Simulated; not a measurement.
Crystal: TiGe2, the end point of a relaxation with the program, DFT PBE, scalar-relativistic, plane waves, PAW; the starting structure was generated, so it need not be a known form of this composition.

```xyz
6
Lattice="3.0153 0.0000 0.0000 -1.5076 2.6113 0.0000 0.0000 0.0000 13.4727" Properties=species:S:1:pos:R:3 pbc="T T T"
Ti    0.0000    1.7409    3.3682
Ti    1.5076    0.8704   10.1045
Ge    0.0000    1.7409    7.9616
Ge    1.5076    0.8704    1.2252
Ge    0.0000    1.7409   12.2475
Ge    1.5076    0.8704    5.5111
```

What does its first Brillouin zone look like, and which path through it is standard?

Answer. It has a primitive hexagonal lattice (hP; extended symbol hP2). The zone is a hexagonal prism in its combinatorial type: 8 faces (6 with 4 edges, 2 with 6 edges), 18 edges, 12 vertices. Path: Γ–M–K–Γ–A–L–H–A | L–M | H–K.

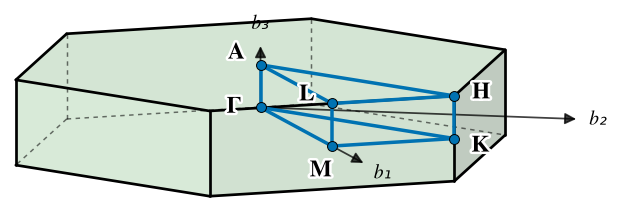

Labels and path follow the convention of Hinuma et al. (2017), as computed by seekpath; the arrows show the directions of the reciprocal primitive vectors b₁, b₂, b₃, in which coordinates are given; lengths include the factor 2π.

```
point   k₁   k₂   k₃  length of k (1/Å)
    Γ    0    0    0              0.000
    A    0    0  1/2              0.233
    K  1/3  1/3    0              1.389
    H  1/3  1/3  1/2              1.409
    M  1/2    0    0              1.203
    L  1/2    0  1/2              1.225
```

Timing: the PBE cell relaxation behind this (6 atoms in its input) took 3.6 min (wall time) on one thread of Intel Xeon Platinum 8259CL (Skylake/Cascade Lake), with a peak memory of 0.75 GiB. Command: `dft run input.yaml --threads 1 --pin off --max-ram 2048MiB --backend cpu --events-out ev --progress --plain --runs-dir out`. The host was shared with other jobs. The program was a development build.
